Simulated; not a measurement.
# Single-point calculation, with input and output: C21O (part 2 of 2)

The same run, continued: C21O (slab, 22 atoms in the cell); DFT PBE, scalar-relativistic, plane waves, PAW, PAW set soft_1, no spin polarisation; cutoff 420 eV, 4×3×1 k-mesh, Gaussian smearing of 0.1 eV. The structure derives from a Materials Project entry.

Geometry of the input (Å; fractional positions):
```
8.5437  0.0000  0.0000
-2.1359  8.6111  0.0000
0.0000  0.0000  22.7788
C  0.0782  0.9795  0.1756
C  0.5782  0.9795  0.1756
C  0.4115  0.9795  0.1756
C  0.9115  0.9795  0.1756
C  0.3231  0.9590  0.2292
C  0.8231  0.9590  0.2292
C  0.1564  0.9590  0.2292
C  0.6564  0.9590  0.2292
C  0.0669  0.9384  0.2827
C  0.5669  0.9384  0.2827
C  0.4023  0.9384  0.2827
C  0.9023  0.9384  0.2827
C  0.3111  0.9177  0.3364
C  0.8111  0.9177  0.3364
C  0.1477  0.9177  0.3364
C  0.6477  0.9177  0.3364
C  0.0474  0.8988  0.3854
C  0.5474  0.8988  0.3854
C  0.4020  0.8988  0.3854
C  0.9020  0.8988  0.3854
C  0.3211  0.8988  0.4627
O  0.6283  0.8988  0.4627
```

```
WARN: The output density's exchange-correlation potential varies sharply where the density is thin. Do not read a vacuum level from v_tot or v_xc, or from such a field of the output density. On a cell that repeats whose density bears no net charge and no dipole along the vacuum's axis use v_es (v_loc + v_h of the components); under efield.dipole_correction with no amplitude use v_es + v_field, which holds any external_charges[].barrier, or the levels of the report's work_function block, which leave it out; under a non-zero efield.amplitude the vacuum is tilted and has no level; on a cell that repeats and bears such a dipole with no correction it is tilted too, and efield.dipole_correction with no amplitude gives each side of its ramp a level where efield: is served; in a cell that repeats whose density bears a net charge (total_charge, or a fill off its count) it is curved and has none; of a slab under crystal.periodic whose density bears no net charge use v_es, which has a level on each side, short of where the two are joined; of another it falls or rises all the way out and has none; of a slab beside external_charges read slab_vacuum_level instead, which it has where they leave it neutral. The grid or the basis barely resolves most such structure, and the values can differ between equally converged runs; as a rule a tighter scf.convergence.dr2_threshold does not remove it. Where the density itself ripples (under the LDA too) a higher basis.ecutwfc lessens it. The files hold the spikes' plane waves up to the density's cutoff. Files: v_tot_of_output_density and the like, and their columns of v_z.tsv (output.write_potential); v_xc_of_output_density and the like, and their columns of v_comp_z.tsv (output.write_potential_components). Measured: with its Gaussian average of σ = 0.25 Å subtracted twice, the exchange-correlation potential is over 0.1 eV at 4367 of the grid points where the equally averaged density (valence and model cores) is under 1e-3 e/Å³, and 0.642 eV at the most among them, at an averaged density of 4.8e-6 e/Å³. The input density's (outcome.potential() and, of a run that writes arrays, v_tot and v_xc) is over 0.1 eV, so measured, at 4204 points of its own thin density, 0.756 eV at the most. See output.write_potential in the manual, Limitations
SCF converged after 16 iterations
Free energy (F): -5809.720473 eV
Harris-Foulkes:  -5809.720473 eV  (|F-HF|=1.95e-7)
Internal energy: -5809.694364 eV  (E = F + TS)
E sigma→0 (E₀):  -5809.707419 eV
Entropy (-TS):   -0.026109 eV (-1.187 meV/atom)
Fermi energy:    -4.787437 eV
Dipole field:    D = -0.023054 V/Å  (p = -0.213510 e·Å, saw-weighted, corrected)
Work function:   Φ+ = 6.6459 eV   Φ− = 6.1208 eV
Levels:          The Fermi level and band energies are counted from a zero that moves with the ramp; work functions are not
--- Per-component energies (eV) ---
  E_band       = -1121.827581
  E_kinetic    = 1959.203870
  E_local      = -29022.751846  (includes V_loc(G=0)·N_el)
  E_nonlocal   = 552.066074
  E_hartree    = 13430.826321
  E_xc         = -1032.338748
  E_vxc        = -1271.225744  (∫ρ·V_xc dr)
  E_paw        = -2258.267050  (= ΣΔE_a)
  E_vpaw       = -199.962047  (= ΣTr[D̂ρ^β])
  E_aug_tail   = 0.001038  (compensation charges beyond the density's cutoff)
  E_efield     = 0.002461  (sawtooth field / dipole correction)
  E_vefield    = -0.807291  (∫n·V_field dr)
  E_ewald      = 10561.563515
  E_smearing   = -0.026109  (= −TS)
  E_closure    = -0.000000  (closes the sum)
  Σ components = -5809.720473   (vs F -5809.720473, Δ=0.00e0)
--- Forces (eV/Å), atoms counted from 1 ---
  atom   1  C     -6.87385180    -0.16252427     1.13197270
  atom   2  C     -7.05797237    -0.16068419     1.11906208
  atom   3  C      7.05498473    -0.15135802     1.14640779
  atom   4  C      6.83326149    -0.16920396     1.17985519
  atom   5  C     -0.41521405     0.15429991    -1.13239077
  atom   6  C     -0.40315587     0.16743306    -1.16892568
  atom   7  C      0.41324928     0.15827069    -1.09578103
  atom   8  C      0.36091193     0.14565356    -1.06530212
  atom   9  C      0.09557990     0.01096228    -0.08713188
  atom  10  C      0.24256763    -0.02530799    -0.15703863
  atom  11  C     -0.47072869     0.00593902    -0.15695189
  atom  12  C      0.03346824     0.00613693    -0.00481843
  atom  13  C      0.82121609     0.05966012    -1.30567947
  atom  14  C     -0.18404449    -0.00494345     0.26300565
  atom  15  C      0.01818335    -0.00576358    -0.03560198
  atom  16  C     -0.60778793    -0.03552659    -0.48505997
  atom  17  C      0.79691456    -0.05490995     0.66166775
  atom  18  C      8.91041057     0.23246238     4.52519822
  atom  19  C     -8.95729579    -0.01231159     5.04349109
  atom  20  C     -0.55982476     0.05680349    -0.10669655
  atom  21  C      2.72992031    -0.08156635    -3.79658297
  atom  22  O     -2.78081430    -0.13351485    -4.47281428
  max |Σ_I F_I| component: 1.15e-4 eV/Å
--- Band table (eV; the first three rows and the last of 7) ---
  k-point 0: bands = ["-23.2841", "-22.0805", "-21.6766", "-21.5503", "-20.6705", "-20.1781", "-19.8092", "-18.8066", "-18.0903", "-18.0094", "-17.3959", "-16.5740", "-16.3487", "-16.0022", "-14.9026", "-14.0620", "-13.4020", "-13.2328", "-13.0535", "-12.4529", "-12.2606", "-11.7320", "-11.2235", "-11.0426", "-10.7906", "-10.7090", "-9.9604", "-9.8477", "-9.6444", "-9.4444", "-9.4270", "-9.4105", "-8.0954", "-7.9784", "-7.7768", "-6.8827", "-6.8391", "-6.4608", "-6.3699", "-6.0506", "-5.7570", "-5.7291", "-5.4183", "-5.0823", "-4.8638", "-4.7326", "-4.2818", "-4.0457", "-3.6503", "-3.4844", "-2.8163", "-2.4480", "-1.7875", "-1.5680", "-0.4739", "-0.3893", "-0.1568", "0.7117", "0.8475", "1.2440", "1.3480", "1.9187", "1.9475", "1.9913", "2.0038", "2.0232", "2.0804"]
  k-point 1: bands = ["-23.2841", "-22.0805", "-21.6766", "-21.5503", "-20.6705", "-20.1781", "-19.8092", "-18.8066", "-18.0903", "-18.0094", "-17.3959", "-16.5740", "-16.3487", "-16.0022", "-14.9026", "-14.0620", "-13.4019", "-13.2328", "-13.0535", "-12.4529", "-12.2606", "-11.7320", "-11.2237", "-11.0426", "-10.7906", "-10.7090", "-9.9605", "-9.8477", "-9.6444", "-9.4444", "-9.4270", "-9.4105", "-8.0954", "-7.9785", "-7.7768", "-6.8829", "-6.8390", "-6.4608", "-6.3699", "-6.0504", "-5.7570", "-5.7291", "-5.4183", "-5.0826", "-4.8638", "-4.7329", "-4.2817", "-4.0459", "-3.6503", "-3.4844", "-2.8164", "-2.4480", "-1.7856", "-1.5680", "-0.4738", "-0.3900", "0.1577", "0.7135", "1.0143", "1.1221", "1.2728", "1.5350", "1.8325", "1.8553", "2.0208", "2.1823", "2.2409"]
  k-point 2: bands = ["-23.1974", "-22.4976", "-21.5431", "-21.1167", "-20.7533", "-20.3554", "-19.3351", "-19.0586", "-18.6159", "-18.1628", "-17.4618", "-16.3536", "-15.8178", "-15.6119", "-15.0247", "-14.3033", "-13.7720", "-13.3015", "-12.9014", "-12.5089", "-12.3208", "-11.4256", "-11.2879", "-11.2252", "-11.1140", "-10.4196", "-10.2543", "-9.7950", "-9.6887", "-9.4496", "-9.3788", "-8.7068", "-8.4465", "-7.9849", "-7.2202", "-6.8180", "-6.7939", "-6.4736", "-6.3825", "-6.3500", "-6.0416", "-5.8711", "-5.6423", "-5.2034", "-4.9085", "-4.5943", "-4.5344", "-4.0424", "-3.6445", "-2.8433", "-2.5563", "-2.1317", "-1.7882", "-1.4760", "-0.8693", "-0.6239", "-0.0218", "0.7491", "0.9417", "1.0502", "1.1236", "1.4311", "1.5274", "2.0145", "2.0561", "2.0961", "2.1581"]
  k-point 6: bands = ["-22.9895", "-22.8680", "-21.4375", "-21.1004", "-20.4518", "-20.0663", "-20.0028", "-18.7999", "-18.6298", "-18.1921", "-18.1299", "-15.7019", "-15.3948", "-15.1876", "-14.9639", "-14.6043", "-14.5694", "-13.6690", "-12.3758", "-12.2491", "-12.1798", "-12.0047", "-11.4602", "-11.3782", "-10.8258", "-10.7512", "-9.9510", "-9.8988", "-9.5117", "-9.4781", "-9.1681", "-8.9960", "-7.9735", "-7.5158", "-7.4715", "-6.9464", "-6.7382", "-6.6285", "-6.4682", "-6.0541", "-5.9800", "-5.9633", "-5.9365", "-5.8682", "-4.9876", "-4.5900", "-4.1522", "-4.0481", "-3.7705", "-2.6942", "-1.9787", "-1.9106", "-1.6898", "-1.1104", "-1.0807", "-0.6441", "-0.6034", "0.4625", "0.9195", "1.0956", "1.1640", "1.4724", "1.7721", "1.8954", "1.9512", "1.9995", "2.1638"]
```

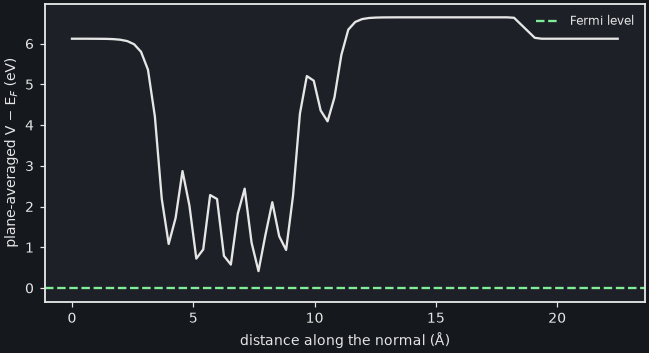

*Plane average of the electrostatic potential energy of an electron across the cell, from the Fermi level.*

The vacuum level lies 6.65 eV above the Fermi level on the upper side and 6.12 eV on the lower.

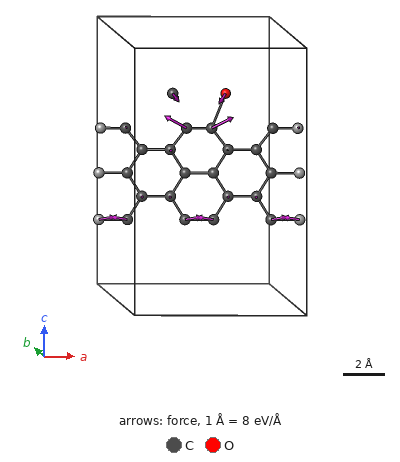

*Forces on the atoms as pink arrows (ball-and-stick view of the cell of the calculation, with the vacuum cut short, seen slightly off an axis; neighbours outside the cell are drawn fainter); the smallest are left out.*

The largest act on C19 (10.28 eV/Å); C18 (10.00 eV/Å); C2, C3 (7.15 eV/Å); C1 (6.97 eV/Å), among others. Atoms are counted from 1 in the order of the input and aren't labelled in the picture. The geometry is not a stationary point of this energy.

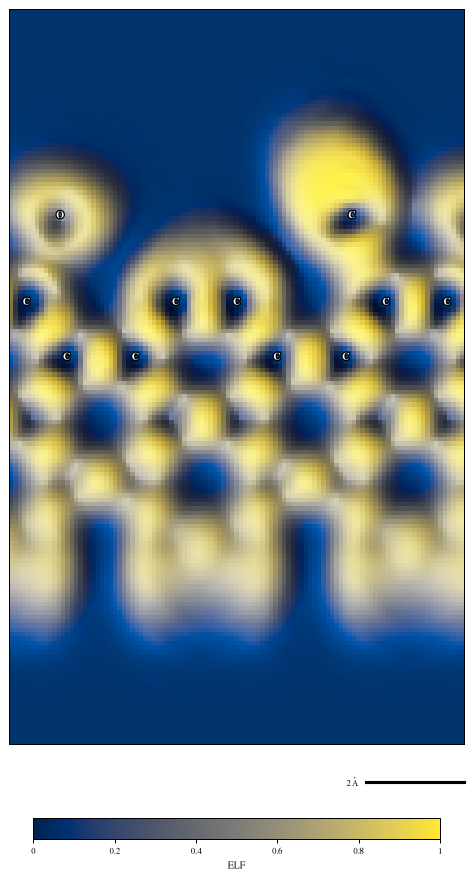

*Electron localisation function on the (010) plane of the calculation cell, a cut from vacuum to vacuum.*

C–C (1.24 Å): the ELF peaks at about 0.90 between the atoms (inside overlapping PAW spheres, so only a guide) (a multiple bond by its length, whose ELF region spreads away from the axis). C–C (1.39 Å): the ELF peaks at about 0.95 between the atoms (a shared electron pair). The plotted fields are those of the smooth pseudo-waves, so they aren't physical inside the PAW spheres.

The PBE single point behind this (22 atoms in its input) took 63 s of wall time on 2 threads of Arm Neoverse V2, with a peak memory of 1.9 GiB. Launch command: `dft run input.yaml --threads 2 --pin off --max-ram 6144MiB --backend cpu --events-out ev --progress --plain --runs-dir out`. The host was shared, and the program was a development build.
